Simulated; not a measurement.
Input

```
crystal:
  lattice:
    - [-1.9144476363, 1.9144476363, 5.8829245887]
    - [1.9144476363, -1.9144476363, 5.8829245887]
    - [1.9144476363, 1.9144476363, -5.8829245887]
  atoms:
    - { symbol: Ba, position: [0.0, 0.0, 0.0] }
    - { symbol: Ni, position: [0.75, 0.25, 0.5] }
    - { symbol: Ni, position: [0.25, 0.75, 0.5] }
    - { symbol: P, position: [0.658416723, 0.658416723, 0.0] }
    - { symbol: P, position: [0.341583277, 0.341583277, 0.0] }
basis:
  ecutwfc: 500
kpoints:
  mp_grid: { grid: [12, 12, 12] }
hamiltonian:
  xc: r2scan
scf:
  occupations: { method: gaussian, width: 0.1 }
output:
  forces: true
  stress: true
  eigenvalues: true
  write_density: true
  write_potential: true
  elf: true
  volumetric_format: npy
relax:
  adjacent_minimum: "off"
  f_tol: 0.01
  max_steps: 30
  cell: { stress_tol: 0.1, fix: [volume] }
```

Launched as:

```sh
dft run input.yaml --threads 2 --pin off --max-ram 5120MiB --backend cpu --events-out ev --progress --plain --runs-dir out
```

Below, planes, directions and counts refer to the conventional cell (a = 3.83 Å, b = 3.83 Å, c = 11.76 Å, α = 90.00°, β = 90.00°, γ = 90.00°).

The fields are those of the run's last geometry, not of the input's.

Space group I4/mmm; a structure from a database of computed crystals, not necessarily the ambient phase; changed on purpose from its base cell (volume × 0.94, shape and atoms relaxed); computed pressure about 6 GPa in this cell; computed without spin polarisation.

Level of theory: DFT r2SCAN, scalar-relativistic, plane waves, PAW.

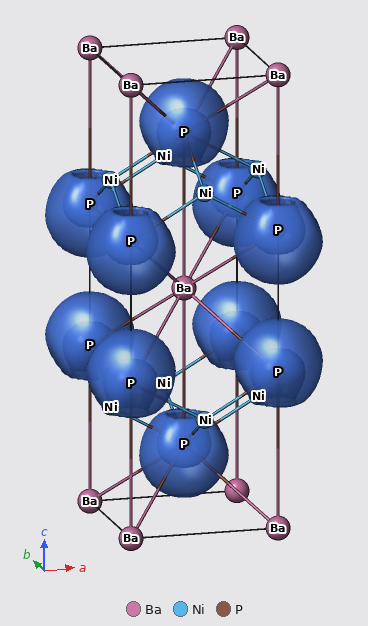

BaNi₂P₂. Isosurface of the ELF at 0.7 (blue), seen slightly off an axis. Only the valence region is drawn (cores and ρ < 0.01 e/Å³ removed). Sticks mark near contacts.

In a PAW calculation such maps are meaningful between the atoms, not at the nuclei.

Identify the bonds, lone pairs and shells in this picture.

Answer. At this value the surface marks out four regions wrapped around P (the valence shell of each), counted in one cell of 10 atoms. Regions shared between cells count once. Along the contacts the grid gives the following. Ni–P (2.21 Å): the ELF peaks at about 0.75 in the valence shell of P, 0.8 Å from its nucleus, and is about 0.50 at the midpoint. Ba–P (3.27 Å): the ELF peaks at about 0.80 in the valence shell of P, 0.9 Å from its nucleus, and drops to about 0.10 between the two atoms (no localised pair shows between them).

Cost: a run of the r2SCAN fixed-volume relaxation behind this (5 atoms in its input) took 3.3 min (wall time) on 2 threads of Arm Neoverse V2, with a peak memory of 1 GiB. The host was shared with other jobs. The program was a development build.
